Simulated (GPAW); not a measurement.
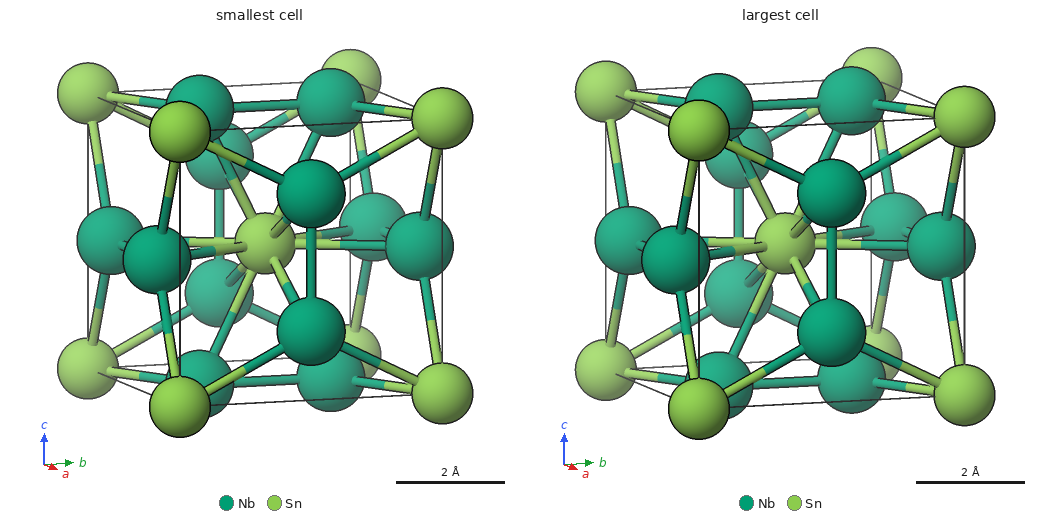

Nb₃Sn, Cr₃Si (A15) type, space group Pm-3n (No. 223), relaxed (cell and atoms, zero pressure) with five choices of dispersion term on top of PBEsol; the smallest and the largest of the relaxed conventional cells are drawn to one scale (sticks follow a distance rule). The start was a structure as deposited in the Crystallography Open Database.

Alike in all runs: GPAW 26.7.0; functional PBEsol; potentials PAW data sets generated in the run's folder for this functional; cutoff 600 eV; k mesh 4 × 4 × 4 on the run's cell of 8 atoms; occupations fermi-dirac, width 0.05 eV; no spin polarisation; no spin-orbit coupling. All runs are metallic.

| level | volume (Å³/atom) | a (Å) |
| --- | --- | --- |
| none | 18.05 | 5.246 |
| D3 | 17.55 | 5.198 |
| D3(BJ)-ATM | 17.53 | 5.196 |
| D3(BJ) | ? | ? |
| D4 | 17.84 | 5.226 |

Question: What does D3(BJ) give?

Answer: Volume 17.42 Å³/atom; a 5.184 Å. That is the smallest volume of all.

Question: Order the levels by the relaxed volume, smallest first.

Answer: D3(BJ) (17.42 Å³/atom), D3(BJ)-ATM (17.53 Å³/atom), D3 (17.55 Å³/atom), D4 (17.84 Å³/atom), none (18.05 Å³/atom). Rows within a few tenths of a per cent can't be told apart.

Caveat: later steps reuse the first step's grids; pairwise dispersion terms can overbind metals strongly.

Timing: 5 timed runs behind this (inputs of 8 atoms) needed 3.8 to 5.4 min of wall time each (median 5.3 min), on one thread of Arm Neoverse V2. For example: PBEsol cell relaxation, 3.8 min; PBEsol+D4 cell relaxation, 4.2 min; PBEsol+D3(BJ) cell relaxation, 5.3 min; PBEsol+D3 cell relaxation, 5.4 min. This isn't a like-for-like benchmark. The hosts were shared with other jobs, which can slow a run.
